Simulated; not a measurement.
BN: geometry relaxation (part 3 of 3)

The same run, continued: BN (slab, 12 atoms in the cell); DFT PBE+D3(BJ), scalar-relativistic, plane waves, PAW, no spin polarisation; cutoff 420 eV, 11×8×1 k-mesh, Gaussian smearing of 0.05 eV. The structure derives from a Materials Project entry. It belongs to a series of runs on one base structure; here: (0 0 1) slab, atoms relaxed.

Geometry of the input (Å; fractional positions):
```
2.5077  0.0000  0.0000
-1.2538  3.3395  0.0000
0.0000  0.0000  26.5663
B  0.5000  0.0000  0.2823
N  0.0000  0.0000  0.3095
B  0.0000  0.0000  0.3640
N  0.5000  0.0000  0.3911
B  0.5000  0.0000  0.4456
N  0.0000  0.0000  0.4728
B  0.0000  0.0000  0.5272
N  0.5000  0.0000  0.5544
B  0.5000  0.0000  0.6089
N  0.0000  0.0000  0.6360
B  0.0000  0.0000  0.6905
N  0.5000  0.0000  0.7177
```

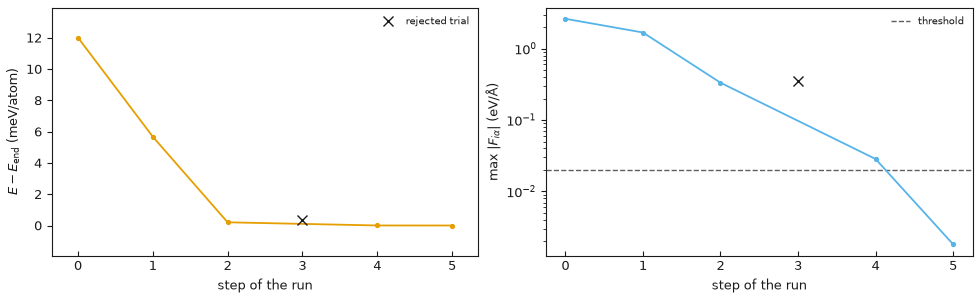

Progress of the relaxation, step by step (the first geometry is step 0 here and step 1 in the log).

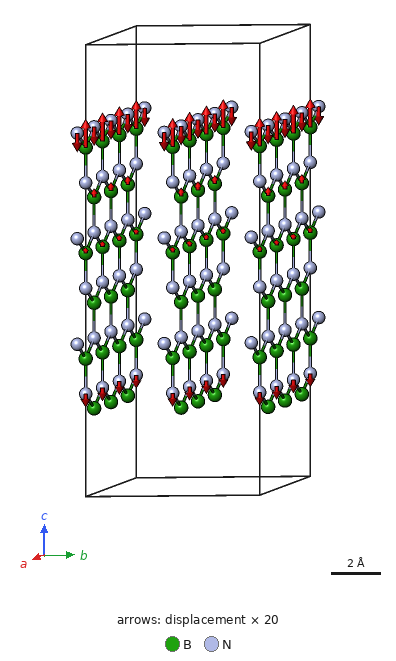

The starting structure with the displacements as red arrows, magnified 20 times (ball-and-stick view of the 3 × 2 repeat of the cell, with the vacuum cut short, with bonded neighbours outside it, seen slightly off an axis). After 5 geometry steps the energy has fallen by 12.0 meV per atom. The largest force component goes from 2.6 to 0.0018 eV/Å. The line search rejected the trial step at point 3 (counted from 0) and went back. The atom that moves furthest is B11 (0.060 Å). By element the largest moves are B 0.060 Å, N 0.040 Å. The lattice vectors keep their values. Distances before and after: N10–B11 1.447 → 1.515 Å, B11–N12 1.447 → 1.400 Å, N2–B3 1.447 → 1.482 Å, N4–B5 1.447 → 1.467 Å. Among the angles that change: N12–B11–N12 120.1° → 127.2°, B11–N12–B11 120.1° → 127.2°, N10–B11–N12 119.9° → 116.4°. (Atoms are counted from 1 in the order of the input.)

```
SCF converged after 7 iterations
Free energy (F): -3249.438901 eV
Harris-Foulkes:  -3249.438901 eV  (|F-HF|=2.39e-8)
Internal energy: -3249.429942 eV  (E = F + TS)
E sigma→0 (E₀):  -3249.434422 eV
Entropy (-TS):   -0.008958 eV (-0.747 meV/atom)
Fermi energy:    -0.402998 eV
Dipole field:    D = -0.088880 V/Å  (p = -0.109276 e·Å, saw-weighted, corrected)
Work function:   Φ+ = 7.9479 eV   Φ− = 5.5867 eV
Levels:          The Fermi level and band energies are counted from a zero that moves with the ramp; work functions are not
--- Per-component energies (eV) ---
  E_band       = -419.419493
  E_kinetic    = 1088.635519
  E_local      = -30887.405691  (includes V_loc(G=0)·N_el)
  E_nonlocal   = 348.065622
  E_hartree    = 14923.084056
  E_xc         = -548.173941
  E_vxc        = -679.565620  (∫ρ·V_xc dr)
  E_paw        = -1239.704883  (= ΣΔE_a)
  E_vpaw       = -135.723244  (= ΣTr[D̂ρ^β])
  E_aug_tail   = 0.000592  (compensation charges beyond the density's cutoff)
  E_efield     = 0.004856  (sawtooth field / dipole correction)
  E_vefield    = 0.376854  (∫n·V_field dr)
  E_ewald      = 13067.559820
  E_disp       = -1.495893  (pairwise vdW)
  E_smearing   = -0.008958  (= −TS)
  E_closure    = 0.000000  (closes the sum)
  Σ components = -3249.438901   (vs F -3249.438901, Δ=0.00e0)
--- Forces (eV/Å), atoms counted from 1 ---
  atom   1  B      0.00000000    -0.00000000    -0.00032962
  atom   2  N     -0.00000000    -0.00000000     0.00018117
  atom   3  B     -0.00000000    -0.00000000     0.00049232
  atom   4  N      0.00000000     0.00000000    -0.00034887
  atom   5  B     -0.00000000     0.00000000     0.00116912
  atom   6  N      0.00000000    -0.00000000    -0.00182044
  atom   7  B     -0.00000000     0.00000000     0.00033488
  atom   8  N      0.00000000    -0.00000000    -0.00109955
  atom   9  B      0.00000000     0.00000000    -0.00040781
  atom  10  N     -0.00000000     0.00000000     0.00040615
  atom  11  B     -0.00000000    -0.00000000     0.00101023
  atom  12  N     -0.00000000     0.00000000     0.00041849
  max |Σ_I F_I| component: 6.08e-6 eV/Å
--- Band table (eV; the first three rows and the last of 45) ---
  k-point 0: bands = ["-20.2754", "-19.3852", "-18.6479", "-17.9043", "-16.9793", "-15.1768", "-11.0155", "-9.3183", "-7.5808", "-6.7770", "-6.5458", "-5.9228", "-5.7515", "-5.5898", "-5.2549", "-4.7851", "-4.6517", "-3.9719", "-3.9687", "-3.9346", "-3.0593", "-3.0235", "-1.6780", "-1.1868", "-0.4722", "3.0963", "4.0818", "4.1255", "4.8027", "5.0325", "5.6946", "5.8439", "6.5027", "6.6606", "7.2275", "7.3135"]
  k-point 1: bands = ["-20.2383", "-19.3497", "-18.6143", "-17.8731", "-16.9506", "-15.1483", "-10.9791", "-9.2868", "-7.5570", "-6.9075", "-6.7855", "-5.9653", "-5.9308", "-5.6938", "-5.2627", "-5.1085", "-4.6591", "-4.2753", "-3.9755", "-3.9124", "-3.2940", "-3.0652", "-1.9229", "-1.0416", "-0.4364", "3.5312", "3.7792", "4.6825", "4.9435", "5.0881", "5.5856", "6.4259", "6.6985", "6.8297", "7.2398", "7.5216"]
  k-point 2: bands = ["-20.1460", "-19.2619", "-18.5312", "-17.7960", "-16.8797", "-15.0780", "-10.8883", "-9.2076", "-7.6594", "-7.4954", "-6.8058", "-6.6685", "-5.9501", "-5.8000", "-5.6591", "-5.2812", "-4.9159", "-4.6766", "-3.9916", "-3.8881", "-3.8764", "-3.0794", "-2.4577", "-0.7034", "-0.3615", "2.6922", "4.2819", "5.1198", "5.4441", "5.6711", "6.3104", "7.0010", "7.2624", "7.3783", "7.6881", "7.9893"]
  k-point 44: bands = ["-17.8834", "-17.4357", "-16.9105", "-16.3148", "-15.6602", "-14.4300", "-11.4503", "-11.0840", "-10.3742", "-9.7848", "-8.9758", "-8.6066", "-8.0200", "-7.6511", "-6.9607", "-6.2472", "-5.3303", "-3.9840", "-3.6513", "-3.0690", "-2.4647", "-1.7756", "-1.0595", "-0.2236", "-0.2133", "1.3024", "2.2737", "2.8636", "3.4903", "4.1374", "4.9005", "6.7006", "7.6363", "8.3270", "8.5682", "9.3034"]
--- Relaxed structure (6 steps of the walk, 5 accepted, 0 SCFs on fresh bases) ---
  F+E_penalty+E_count = -3249.43890067 eV   max|allowed force component| = 1.821e-3 eV/Å
  atoms:
    - { symbol: B, position: [0.49999999999999994, -3.752203632635177e-35, 0.2821210026577042] }
    - { symbol: N, position: [1.2495019980942287e-18, -2.0834158958165195e-34, 0.30843332078749913] }
    - { symbol: B, position: [-3.047839065475997e-19, 5.08177996653038e-35, 0.3642098642788013] }
    - { symbol: N, position: [0.49999999999999994, -8.705008983816801e-35, 0.3906901982681911] }
    - { symbol: B, position: [0.49999999999999994, 6.507371836877296e-35, 0.445920958691626] }
    - { symbol: N, position: [3.4228924270777297e-19, -5.707325036790038e-35, 0.4724814495335778] }
    - { symbol: B, position: [-5.460981544247115e-19, 9.105561234872211e-35, 0.5276918328832049] }
    - { symbol: N, position: [0.49999999999999994, -3.6850175328685057e-35, 0.5542229580920756] }
    - { symbol: B, position: [0.49999999999999994, 1.3744896539150307e-34, 0.6095667940449513] }
    - { symbol: N, position: [3.8121870584166125e-19, -6.356290928528057e-35, 0.6357251493246943] }
    - { symbol: B, position: [-2.6354691193212455e-18, 4.394334185130763e-34, 0.6927450562045782] }
    - { symbol: N, position: [0.49999999999999994, -2.9342946355934035e-34, 0.7161914152330964] }
```

Trajectory as extended XYZ (Å, eV, eV/Å), 6 frames, from step=1 to step=6:
```
12
Lattice="2.5077 0.0000 0.0000 -1.2538 3.3395 0.0000 0.0000 0.0000 26.5663" Properties=species:S:1:pos:R:3:forces:R:3 step=1 energy=-3249.29475
B     1.2538    0.0000    7.5000    0.0000   0.0000   0.2850
N     0.0000    0.0000    8.2222    0.0000   0.0000  -1.0619
B     0.0000    0.0000    9.6688    0.0000   0.0000   1.0802
N     1.2538    0.0000   10.3910    0.0000   0.0000  -0.6740
B     1.2538    0.0000   11.8377    0.0000   0.0000   0.6590
N     0.0000    0.0000   12.5598    0.0000   0.0000  -0.6481
B     0.0000    0.0000   14.0065    0.0000   0.0000   0.6452
N     1.2538    0.0000   14.7287    0.0000   0.0000  -0.6936
B     1.2538    0.0000   16.1753    0.0000   0.0000   0.7155
N     0.0000    0.0000   16.8975    0.0000   0.0000  -1.5221
B     0.0000    0.0000   18.3442    0.0000   0.0000   2.6147
N     1.2538    0.0000   19.0663    0.0000   0.0000  -1.3997
12
Lattice="2.5077 0.0000 0.0000 -1.2538 3.3395 0.0000 0.0000 0.0000 26.5663" Properties=species:S:1:pos:R:3:forces:R:3 step=2 energy=-3249.37079
B     1.2538    0.0000    7.4934    0.0000   0.0000   0.2485
N     0.0000    0.0000    8.2097    0.0000   0.0000  -0.6656
B     0.0000    0.0000    9.6702    0.0000   0.0000   0.6419
N     1.2538    0.0000   10.3866    0.0000   0.0000  -0.4694
B     1.2538    0.0000   11.8400    0.0000   0.0000   0.4394
N     0.0000    0.0000   12.5568    0.0000   0.0000  -0.4299
B     0.0000    0.0000   14.0100    0.0000   0.0000   0.4360
N     1.2538    0.0000   14.7269    0.0000   0.0000  -0.4651
B     1.2538    0.0000   16.1810    0.0000   0.0000   0.5395
N     0.0000    0.0000   16.8971    0.0000   0.0000  -0.9877
B     0.0000    0.0000   18.3659    0.0000   0.0000   1.6795
N     1.2538    0.0000   19.0602    0.0000   0.0000  -0.9675
12
Lattice="2.5077 0.0000 0.0000 -1.2538 3.3395 0.0000 0.0000 0.0000 26.5663" Properties=species:S:1:pos:R:3:forces:R:3 step=3 energy=-3249.43644
B     1.2538    0.0000    7.4997    0.0000   0.0000  -0.0366
N     0.0000    0.0000    8.1985    0.0000   0.0000  -0.1273
B     0.0000    0.0000    9.6746    0.0000   0.0000   0.1235
N     1.2538    0.0000   10.3775    0.0000   0.0000   0.0738
B     1.2538    0.0000   11.8458    0.0000   0.0000  -0.0405
N     0.0000    0.0000   12.5512    0.0000   0.0000   0.0274
B     0.0000    0.0000   14.0184    0.0000   0.0000  -0.0273
N     1.2538    0.0000   14.7233    0.0000   0.0000   0.0184
B     1.2538    0.0000   16.1931    0.0000   0.0000   0.0215
N     0.0000    0.0000   16.8914    0.0000   0.0000  -0.2320
B     0.0000    0.0000   18.3950    0.0000   0.0000   0.3330
N     1.2538    0.0000   19.0297    0.0000   0.0000  -0.1329
12
Lattice="2.5077 0.0000 0.0000 -1.2538 3.3395 0.0000 0.0000 0.0000 26.5663" Properties=species:S:1:pos:R:3:forces:R:3 step=4 energy=-3249.43476 accepted=F
B     1.2538    0.0000    7.4860    0.0000   0.0000  -0.0213
N     0.0000    0.0000    8.1822    0.0000   0.0000   0.3179
B     0.0000    0.0000    9.6748    0.0000   0.0000  -0.1067
N     1.2538    0.0000   10.3828    0.0000   0.0000  -0.2578
B     1.2538    0.0000   11.8478    0.0000   0.0000   0.0806
N     0.0000    0.0000   12.5538    0.0000   0.0000  -0.0793
B     0.0000    0.0000   14.0187    0.0000   0.0000   0.0781
N     1.2538    0.0000   14.7238    0.0000   0.0000  -0.0388
B     1.2538    0.0000   16.1942    0.0000   0.0000  -0.0534
N     0.0000    0.0000   16.8850    0.0000   0.0000   0.3492
B     0.0000    0.0000   18.4120    0.0000   0.0000  -0.1643
N     1.2538    0.0000   19.0368    0.0000   0.0000  -0.1040
12
Lattice="2.5077 0.0000 0.0000 -1.2538 3.3395 0.0000 0.0000 0.0000 26.5663" Properties=species:S:1:pos:R:3:forces:R:3 step=5 energy=-3249.43888
B     1.2538    0.0000    7.4951    0.0000   0.0000   0.0045
N     0.0000    0.0000    8.1944    0.0000   0.0000  -0.0217
B     0.0000    0.0000    9.6756    0.0000   0.0000   0.0057
N     1.2538    0.0000   10.3788    0.0000   0.0000   0.0148
B     1.2538    0.0000   11.8462    0.0000   0.0000  -0.0021
N     0.0000    0.0000   12.5518    0.0000   0.0000   0.0028
B     0.0000    0.0000   14.0186    0.0000   0.0000  -0.0044
N     1.2538    0.0000   14.7234    0.0000   0.0000   0.0122
B     1.2538    0.0000   16.1940    0.0000   0.0000   0.0014
N     0.0000    0.0000   16.8895    0.0000   0.0000  -0.0285
B     0.0000    0.0000   18.4035    0.0000   0.0000   0.0216
N     1.2538    0.0000   19.0271    0.0000   0.0000  -0.0062
12
Lattice="2.5077 0.0000 0.0000 -1.2538 3.3395 0.0000 0.0000 0.0000 26.5663" Properties=species:S:1:pos:R:3:forces:R:3 step=6 energy=-3249.43890
B     1.2538    0.0000    7.4949    0.0000   0.0000  -0.0003
N     0.0000    0.0000    8.1939    0.0000   0.0000   0.0002
B     0.0000    0.0000    9.6757    0.0000   0.0000   0.0005
N     1.2538    0.0000   10.3792    0.0000   0.0000  -0.0003
B     1.2538    0.0000   11.8465    0.0000   0.0000   0.0012
N     0.0000    0.0000   12.5521    0.0000   0.0000  -0.0018
B     0.0000    0.0000   14.0188    0.0000   0.0000   0.0003
N     1.2538    0.0000   14.7237    0.0000   0.0000  -0.0011
B     1.2538    0.0000   16.1939    0.0000   0.0000  -0.0004
N     0.0000    0.0000   16.8889    0.0000   0.0000   0.0004
B     0.0000    0.0000   18.4037    0.0000   0.0000   0.0010
N     1.2538    0.0000   19.0266    0.0000   0.0000   0.0004
```

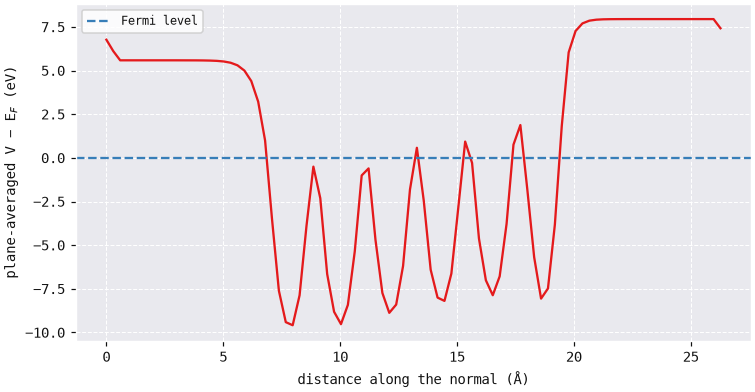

Plane average of the electrostatic potential energy of an electron across the cell, from the Fermi level. The vacuum level lies 7.95 eV above the Fermi level on the upper side and 5.59 eV on the lower.

The PBE+D3(BJ) relaxation behind this (12 atoms in its input) needed 5.2 min of wall time on one thread of Arm Neoverse V1, with a peak memory of 0.56 GiB. Launch command: `dft run input.yaml --threads 1 --pin off --max-ram 2560MiB --backend cpu --events-out ev --progress --plain --runs-dir out`. The host was shared with other jobs. The program was a development build.
